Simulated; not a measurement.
# Cu₈O₉: geometry relaxation (part 1 of 3)

- system: Cu₈O₉ (defect cell, 17 atoms in the cell)
- method: DFT PBEsol, scalar-relativistic, plane waves, PAW, PAW set soft_1, spin-polarised

The structure derives from an entry of the Crystallography Open Database. It belongs to a series of runs on one base structure; here: start relaxed.

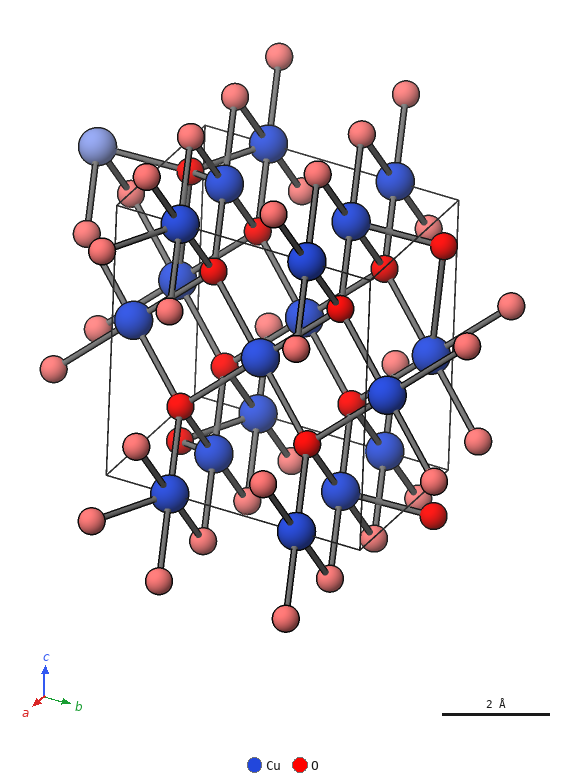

Fig. 1: The starting structure (ball-and-stick view of the cell of the calculation, seen slightly off an axis; neighbours outside the cell are drawn fainter). An atom can appear more than once, as a periodic image.

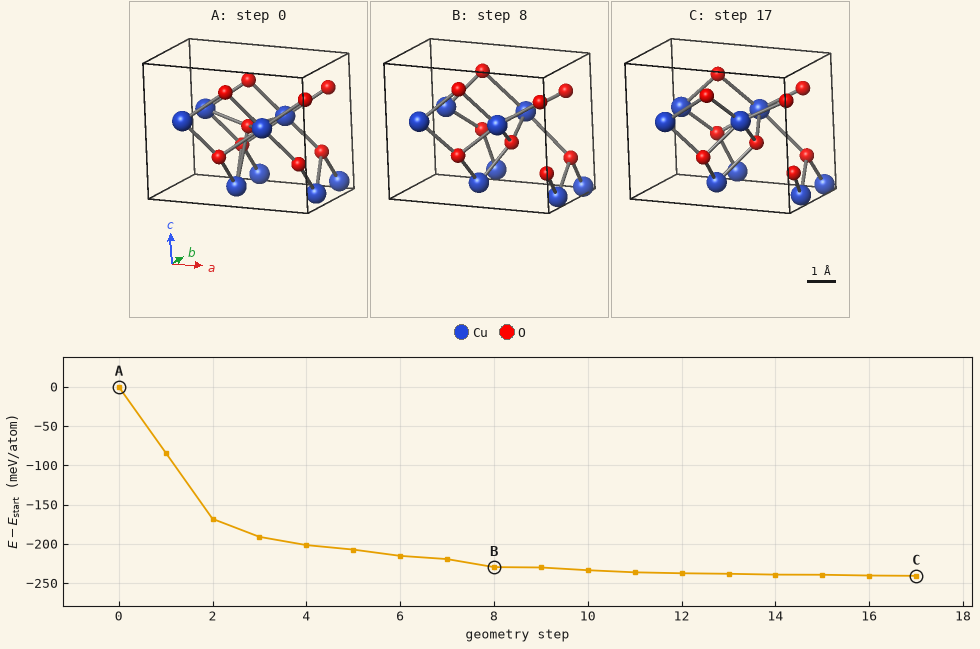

Fig. 2: Frames of the relaxation (ball-and-stick view of the cell of the calculation (origin shifted), seen slightly off an axis) above the curves, on which the letters mark them (the first geometry is step 0 here and step 1 in the log).

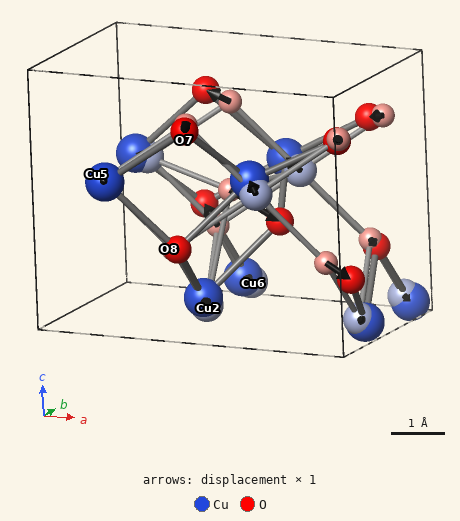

Fig. 3: Start (faint) and end (solid) with the displacements as black arrows, at true length (ball-and-stick view of the cell of the calculation (origin shifted), seen slightly off an axis). The atom that moves furthest is O17 (1.12 Å). By element the largest moves are O 1.12 Å, Cu 0.47 Å. The cell doesn't change. Among the contacts that change: Cu1–O17 1.912 → 3.147 Å, O7–Cu9 2.784 → 1.981 Å, Cu13–O16 1.961 → 2.718 Å, O4–Cu5 2.784 → 2.182 Å. New near contacts form: O7–Cu9 (2.78 → 1.98 Å). Near contacts open: Cu13–O16 (1.96 → 2.72 Å), Cu1–O17 (1.91 → 3.15 Å). Among the angles that change: O7–Cu13–O17 95.5° → 157.6°, O12–Cu9–O17 125.0° → 73.4°, O3–Cu9–O17 55.0° → 88.7°. Over 17 geometry steps the energy falls by 241 meV per atom. Largest force component: 4.6 eV/Å at the start, 0.066 eV/Å at the end. (Atoms are counted from 1 in the order of the input.)

The input that produced these results follows, with the program's output.

Input:
```yaml
accuracy: low
crystal:
  lattice:
    - [4.6837, -3.4226, 0.0]
    - [4.6837, 3.4226, 0.0]
    - [-0.850027, 0.0, 5.057869]
  atoms:
    - { symbol: Cu, position: [0.0, 0.25, 0.0] }
    - { symbol: Cu, position: [0.25, 0.0, 0.5] }
    - { symbol: O, position: [0.2908, 0.2092, 0.25] }
    - { symbol: O, position: [0.2092, 0.2908, 0.75] }
    - { symbol: Cu, position: [0.0, 0.75, 0.0] }
    - { symbol: Cu, position: [0.25, 0.5, 0.5] }
    - { symbol: O, position: [0.2908, 0.7092, 0.25] }
    - { symbol: O, position: [0.2092, 0.7908, 0.75] }
    - { symbol: Cu, position: [0.5, 0.25, 0.0] }
    - { symbol: Cu, position: [0.75, 0.0, 0.5] }
    - { symbol: O, position: [0.7908, 0.2092, 0.25] }
    - { symbol: O, position: [0.7092, 0.2908, 0.75] }
    - { symbol: Cu, position: [0.5, 0.75, 0.0] }
    - { symbol: Cu, position: [0.75, 0.5, 0.5] }
    - { symbol: O, position: [0.7908, 0.7092, 0.25] }
    - { symbol: O, position: [0.7092, 0.7908, 0.75] }
    - { symbol: O, position: [0.3239467, 0.0574229, 0.941697], spin: 1.0 }
magnetization:
  spin_polarized: true
basis:
  ecutwfc: 420.0
kpoints:
  mp_grid: { grid: [2, 2, 2] }
hamiltonian:
  xc: pbesol
  pseudopotentials: { kind: paw, paw: { folder: soft_1 } }
scf:
  occupations: { method: fermi_dirac, width: 0.02 }
  lower_state_search: "off"
relax:
  f_tol: 0.08
  max_steps: 25
  adjacent_minimum: "off"
```

Command:
```bash
dft run input.yaml --threads 2 --pin off --max-ram 5120MiB --backend cpu --events-out ev --progress --plain --runs-dir out
```

Log:
```
Warning: [file] the record states the generating functional pbe (its physics header spells it `PBE`), which answers neither for hamiltonian.xc's functional nor for the pbesol family's — results may be inconsistent (PPs are generated against a specific XC)
Warning: [file] the record states the generating functional pbe (its physics header spells it `PBE`), which answers neither for hamiltonian.xc's functional nor for the pbesol family's — results may be inconsistent (PPs are generated against a specific XC)
Engine: dft, aarch64-unknown-linux-gnu
Pseudopotentials: kind: paw
Pseudopotential: Cu, paw, valence charge 19, recommended cutoff 420 eV (normal), [file]
Pseudopotential: O, paw, valence charge 6, recommended cutoff 420 eV (normal), [file]
Functional definition: PBEsol
  exchange = pbesol_x
  correlation = pbesol_c
Crystal: 17 atoms, lattice volume = 162.160 Å³
Basis set: ecut = 420 eV, 3181 PW (Γ), exchange–correlation on 80×80×72 points (8 copies of the dense FFT grid, shifted against one another)
Bands: 125, of which v1, the nominal top of the filled ones, is band 103 counted from 1 (102 counted from 0)
Symmetry: 1 space group operations
Space group: P1 (ITA 1), of the structure as read, at distance tolerance 5.5e-5 Å
Magnetic group: BNS 1.1 (UNI 1), of the structure as read, at distance tolerance 5.5e-5 Å
k-points: 8
Non-local potential: Cu, projectors of the file, l = 0: 3, l = 1: 2, l = 2: 3, l = 3: 1
Non-local potential: O, projectors of the file, l = 0: 2, l = 1: 2, l = 2: 1
PAW form: soft (Blöchl's): semilocal exchange-correlation on the pseudo side does not see the compensation charge
PAW frozen core: Cu, regenerated for the run's functional, and the local potential with it (the file was generated under x = pbe(κ = 0.804, μ = 0.2195149727645171), c = pbe(β = 0.06672455060314922))
PAW frozen core: O, regenerated for the run's functional, and the local potential with it (the file was generated under x = pbe(κ = 0.804, μ = 0.2195149727645171), c = pbe(β = 0.06672455060314922))
PAW one-centre angular grid: Cu, 590 points (default); XC on 64 Gauss nodes
PAW one-centre angular grid: O, 110 points (default); XC on 64 Gauss nodes
Initial density: superposition of atomic densities (chi_scale 0.1, normalization cell, long waves kept (reshape's long-wave potential 0.16 eV rms))
Starting moments: Σ|m| = 1 μB on 1 of 17 sites
Initial wavefunctions: pseudopotential atomic-orbital guess
Functional: x = pbesol(κ = 0.804, μ = 0.12345679012345678), c = pbesol(β = 0.046)
SCF iter   1: F=—  HF=-57740.959376 eV  |F-HF|=—  |Δ(HF+E_count)|=         —  Δρ=7.74e-2 (↑7.74e-2 ↓5.97e-2)  dr2=4.43e1  dr2_m=3.32e-1  M=0.549 μB ∫|m|=0.689 μB  β_m=0.30  ethr=3.10e-3  ⟨swp⟩=4.4  Hψ=5992  notcnv=0  defer=67
preconditioner: auto → Resta (q_TF=auto, 2.839 Å⁻¹)  ε∞=9.4  [insulator: Δε(μ)=0.048 eV  Ē_g=11.966 eV  σ=0.020 eV  W_gap=0.52  n_scr=70 (ndim 8)  ℏωp=34.7 eV  f_vac=0.000  D(μ)=10.22/eV (n_scr^D=104)  ε∞_Penn≈9.4]
spin=Collinear: Resta preconditioning applied to the charge; magnetization (m = ρ↑ − ρ↓) channel mixes plain (no charge-response kernel on spin).
SCF iter   2: F=—  HF=-57738.558661 eV  |F-HF|=—  |Δ(HF+E_count)|=    2.40e0  Δρ=6.99e-2 (↑6.75e-2 ↓6.99e-2)  dr2=1.76e1  dr2_m=1.75e-1  M=0.727 μB ∫|m|=0.821 μB  β_m=0.30  ethr=3.10e-3  ⟨swp⟩=2.5  Hψ=3588  notcnv=0  defer=216
preconditioner: auto → Kerker (q_TF=auto, 2.839 Å⁻¹)  [metal: Δε(μ)=0.024 eV  Ē_g=11.745 eV  σ=0.020 eV  W_gap=0.30  n_scr=70 (ndim 8)  ℏωp=34.7 eV  f_vac=0.000  D(μ)=11.44/eV (n_scr^D=124)]
spin=Collinear: Kerker preconditioning applied to the charge; magnetization (m = ρ↑ − ρ↓) channel mixes plain (no charge-response kernel on spin).
SCF iter   3: F=—  HF=-57738.053793 eV  |F-HF|=—  |Δ(HF+E_count)|=   5.05e-1  Δρ=4.01e-2 (↑3.88e-2 ↓4.01e-2)  dr2=9.36e0  dr2_m=1.14e-1  M=0.461 μB ∫|m|=0.607 μB  β_m=0.30  ethr=3.10e-3  ⟨swp⟩=2.0  Hψ=3118  notcnv=0  defer=216
SCF iter   4: F=—  HF=-57737.858902 eV  |F-HF|=—  |Δ(HF+E_count)|=   1.95e-1  Δρ=2.20e-2 (↑1.93e-2 ↓2.20e-2)  dr2=1.22e0  dr2_m=6.45e-2  M=0.586 μB ∫|m|=0.673 μB  β_m=0.30  ethr=3.10e-3  ⟨swp⟩=2.0  Hψ=2027  notcnv=0  defer=216
SCF iter   5: F=—  HF=-57738.083879 eV  |F-HF|=—  |Δ(HF+E_count)|=   2.25e-1  Δρ=2.36e-2 (↑2.08e-2 ↓2.36e-2)  dr2=2.03e0  dr2_m=4.34e-2  M=0.576 μB ∫|m|=0.661 μB  β_m=0.30  ethr=5.93e-4  ⟨swp⟩=2.0  Hψ=2860  notcnv=0  defer=212
SCF iter   6: F=—  HF=-57738.080801 eV  |F-HF|=—  |Δ(HF+E_count)|=   3.08e-3  Δρ=1.12e-2 (↑1.08e-2 ↓1.12e-2)  dr2=4.66e-1  dr2_m=2.68e-2  M=0.680 μB ∫|m|=0.750 μB  β_m=0.30  ethr=5.93e-4  ⟨swp⟩=2.1  Hψ=2688  notcnv=0  defer=211
SCF iter   7: F=—  HF=-57738.043004 eV  |F-HF|=—  |Δ(HF+E_count)|=   3.78e-2  Δρ=7.62e-3 (↑7.53e-3 ↓7.62e-3)  dr2=2.17e-1  dr2_m=1.84e-2  M=0.692 μB ∫|m|=0.759 μB  β_m=0.30  ethr=2.26e-4  ⟨swp⟩=2.0  Hψ=1857  notcnv=0  defer=211
SCF iter   8: F=—  HF=-57737.997968 eV  |F-HF|=—  |Δ(HF+E_count)|=   4.50e-2  Δρ=6.82e-3 (↑6.76e-3 ↓6.82e-3)  dr2=1.72e-1  dr2_m=1.27e-2  M=0.685 μB ∫|m|=0.748 μB  β_m=0.30  ethr=1.05e-4  ⟨swp⟩=2.8  Hψ=2944  notcnv=0  defer=211
Mixer restart at iter 8: flushing history
spin-set hold released at iteration 8 (site moments contracting): the magnetisation degrees of freedom join the quasi-Newton model from the next iteration; the mixer history was flushed
SCF iter   9: F=—  HF=-57738.011029 eV  |F-HF|=—  |Δ(HF+E_count)|=   1.31e-2  Δρ=9.09e-3 (↑8.34e-3 ↓9.09e-3)  dr2=3.37e-1  dr2_m=8.47e-3  M=0.704 μB ∫|m|=0.766 μB  β_m=0.23  ethr=8.35e-5  ⟨swp⟩=2.1  Hψ=2895  notcnv=0  defer=210
SCF iter  10: F=—  HF=-57737.992950 eV  |F-HF|=—  |Δ(HF+E_count)|=   1.81e-2  Δρ=3.69e-3 (↑3.69e-3 ↓2.85e-3)  dr2=2.20e-2  dr2_m=8.56e-3  M=0.706 μB ∫|m|=0.765 μB  β_m=0.19  ethr=8.35e-5  ⟨swp⟩=2.1  Hψ=2446  notcnv=0  defer=210
SCF iter  11: F=—  HF=-57737.996259 eV  |F-HF|=—  |Δ(HF+E_count)|=   3.31e-3  Δρ=2.96e-3 (↑2.96e-3 ↓2.57e-3)  dr2=1.45e-2  dr2_m=6.60e-3  M=0.713 μB ∫|m|=0.769 μB  β_m=0.24  ethr=1.07e-5  ⟨swp⟩=2.0  Hψ=1946  notcnv=0  defer=210
SCF iter  12: F=—  HF=-57738.001551 eV  |F-HF|=—  |Δ(HF+E_count)|=   5.29e-3  Δρ=2.45e-3 (↑2.45e-3 ↓1.97e-3)  dr2=8.83e-3  dr2_m=4.54e-3  M=0.736 μB ∫|m|=0.788 μB  β_m=0.50  ethr=7.05e-6  ⟨swp⟩=2.0  Hψ=2465  notcnv=0  defer=210
SCF iter  13: F=—  HF=-57738.010288 eV  |F-HF|=—  |Δ(HF+E_count)|=   8.74e-3  Δρ=4.33e-3 (↑4.33e-3 ↓3.18e-3)  dr2=6.56e-2  dr2_m=3.45e-3  M=0.763 μB ∫|m|=0.809 μB  β_m=0.66  ethr=4.29e-6  ⟨swp⟩=2.0  Hψ=3564  notcnv=0  defer=210
SCF iter  14: F=—  HF=-57738.011959 eV  |F-HF|=—  |Δ(HF+E_count)|=   1.67e-3  Δρ=3.34e-3 (↑3.34e-3 ↓2.64e-3)  dr2=4.07e-2  dr2_m=1.77e-3  M=0.799 μB ∫|m|=0.838 μB  β_m=0.49  ethr=4.29e-6  ⟨swp⟩=2.0  Hψ=3580  notcnv=0  defer=210
SCF iter  15: F=—  HF=-57738.008395 eV  |F-HF|=—  |Δ(HF+E_count)|=   3.56e-3  Δρ=1.48e-3 (↑9.95e-4 ↓1.48e-3)  dr2=3.17e-3  dr2_m=1.33e-3  M=0.837 μB ∫|m|=0.874 μB  β_m=0.64  ethr=4.29e-6  ⟨swp⟩=2.0  Hψ=3625  notcnv=0  defer=210
SCF iter  16: F=—  HF=-57738.010256 eV  |F-HF|=—  |Δ(HF+E_count)|=   1.86e-3  Δρ=2.41e-3 (↑2.41e-3 ↓2.14e-3)  dr2=2.14e-2  dr2_m=9.86e-4  M=0.868 μB ∫|m|=0.904 μB  β_m=0.54  ethr=1.54e-6  ⟨swp⟩=2.0  Hψ=3601  notcnv=0  defer=210  recentre
SCF iter  17: F=—  HF=-57738.009074 eV  |F-HF|=—  |Δ(HF+E_count)|=   1.18e-3  Δρ=1.70e-3 (↑7.78e-4 ↓1.70e-3)  dr2=4.51e-3  dr2_m=1.17e-3  M=0.870 μB ∫|m|=0.907 μB  β_m=0.32  ethr=1.54e-6  ⟨swp⟩=2.0  Hψ=3554  notcnv=0  defer=210
SCF iter  18: F=—  HF=-57738.009747 eV  |F-HF|=—  |Δ(HF+E_count)|=   6.73e-4  Δρ=1.96e-3 (↑1.96e-3 ↓1.02e-3)  dr2=9.56e-3  dr2_m=8.17e-4  M=0.876 μB ∫|m|=0.915 μB  β_m=0.09  ethr=1.54e-6  ⟨swp⟩=2.0  Hψ=3074  notcnv=0  defer=210
SCF iter  19: F=—  HF=-57738.009362 eV  |F-HF|=—  |Δ(HF+E_count)|=   3.86e-4  Δρ=7.47e-4 (↑7.01e-4 ↓7.47e-4)  dr2=1.55e-4  dr2_m=7.32e-4  M=0.908 μB ∫|m|=0.948 μB  β_m=0.34  ethr=1.54e-6  ⟨swp⟩=2.0  Hψ=2521  notcnv=0  defer=210
SCF iter  20: F=—  HF=-57738.009798 eV  |F-HF|=—  |Δ(HF+E_count)|=   4.37e-4  Δρ=7.00e-4 (↑6.28e-4 ↓7.00e-4)  dr2=7.88e-4  dr2_m=4.13e-4  M=0.947 μB ∫|m|=0.993 μB  β_m=0.34  ethr=7.53e-8  ⟨swp⟩=2.0  Hψ=3402  notcnv=0  defer=210
SCF iter  21: F=—  HF=-57738.009817 eV  |F-HF|=—  |Δ(HF+E_count)|=   1.92e-5  Δρ=7.50e-4 (↑6.02e-4 ↓7.50e-4)  dr2=1.06e-3  dr2_m=3.21e-4  M=0.955 μB ∫|m|=1.006 μB  β_m=0.46  ethr=7.53e-8  ⟨swp⟩=2.0  Hψ=3488  notcnv=0  defer=210
SCF iter  22: F=—  HF=-57738.010203 eV  |F-HF|=—  |Δ(HF+E_count)|=   3.85e-4  Δρ=7.09e-4 (↑7.09e-4 ↓5.31e-4)  dr2=1.31e-3  dr2_m=2.63e-4  M=0.968 μB ∫|m|=1.029 μB  β_m=0.57  ethr=7.53e-8  ⟨swp⟩=2.0  Hψ=3451  notcnv=0  defer=210
SCF iter  23: F=—  HF=-57738.010287 eV  |F-HF|=—  |Δ(HF+E_count)|=   8.46e-5  Δρ=6.50e-4 (↑5.54e-4 ↓6.50e-4)  dr2=1.24e-3  dr2_m=1.53e-4  M=0.973 μB ∫|m|=1.041 μB  β_m=0.66  ethr=7.53e-8  ⟨swp⟩=2.0  Hψ=3430  notcnv=0  defer=210
SCF iter  24: F=—  HF=-57738.010410 eV  |F-HF|=—  |Δ(HF+E_count)|=   1.22e-4  Δρ=7.24e-4 (↑6.10e-4 ↓7.24e-4)  dr2=1.78e-3  dr2_m=1.24e-4  M=0.971 μB ∫|m|=1.047 μB  β_m=0.55  ethr=7.53e-8  ⟨swp⟩=2.0  Hψ=3383  notcnv=0  defer=210
SCF iter  25: F=—  HF=-57738.010396 eV  |F-HF|=—  |Δ(HF+E_count)|=   1.37e-5  Δρ=5.85e-4 (↑4.88e-4 ↓5.85e-4)  dr2=1.24e-3  dr2_m=8.96e-5  M=0.979 μB ∫|m|=1.065 μB  β_m=0.48  ethr=7.53e-8  ⟨swp⟩=2.0  Hψ=3335  notcnv=0  defer=210
SCF iter  26: F=—  HF=-57738.010429 eV  |F-HF|=—  |Δ(HF+E_count)|=   3.35e-5  Δρ=8.14e-4 (↑8.14e-4 ↓5.01e-4)  dr2=1.91e-3  dr2_m=7.12e-5  M=0.977 μB ∫|m|=1.063 μB  β_m=0.25  ethr=7.53e-8  ⟨swp⟩=2.0  Hψ=3402  notcnv=0  defer=210
[...]
  greatest PAW one-centre occupation: 1.000 electrons in one spin orbital (limit 2), on the Cu atom at site 0 (counted from 0), in its partial waves of l = 0
relax step   1: F+E_penalty+E_count = -57738.01039741 eV  Δ(F+E_penalty+E_count) = +0.000e0 eV  max|allowed force component| = 4.631e0 eV/Å  Δτ_max = 0.0000 Å  (39 SCF iters, dr2 threshold 1.00e-4 eV, accepted)
Initial density: handed on by an earlier stage of this run
Starting moments: Σ|m| = 1 μB on 1 of 17 sites; this step starts from the density that it was given
Initial wavefunctions: those handed on with the density
preconditioner: auto → Kerker (q_TF=auto, 2.839 Å⁻¹)  [metal: Δε(μ)=0.022 eV  Ē_g=11.735 eV  σ=0.020 eV  W_gap=0.25  n_scr=70 (ndim 8)  ℏωp=34.7 eV  f_vac=0.001  D(μ)=13.65/eV (n_scr^D=162)]
spin=Collinear: Kerker preconditioning applied to the charge; magnetization (m = ρ↑ − ρ↓) channel mixes plain (no charge-response kernel on spin).
relax step   2: F+E_penalty+E_count = -57739.43574812 eV  Δ(F+E_penalty+E_count) = -1.425e0 eV  max|allowed force component| = 3.544e0 eV/Å  Δτ_max = 0.0889 Å  (31 SCF iters, dr2 threshold 1.00e-4 eV, accepted)
preconditioner: auto → Kerker (q_TF=auto, 2.839 Å⁻¹)  [metal: Δε(μ)=0.010 eV  Ē_g=11.819 eV  σ=0.020 eV  W_gap=0.12  n_scr=70 (ndim 8)  ℏωp=34.7 eV  f_vac=0.006  D(μ)=9.97/eV (n_scr^D=98)]
spin=Collinear: Kerker preconditioning applied to the charge; magnetization (m = ρ↑ − ρ↓) channel mixes plain (no charge-response kernel on spin).
```

The PBEsol relaxation behind this (17 atoms in its input) took 11 min on 2 threads of Arm Neoverse V2, with a peak memory of 1.4 GiB. The host was shared, and the program was a development build.
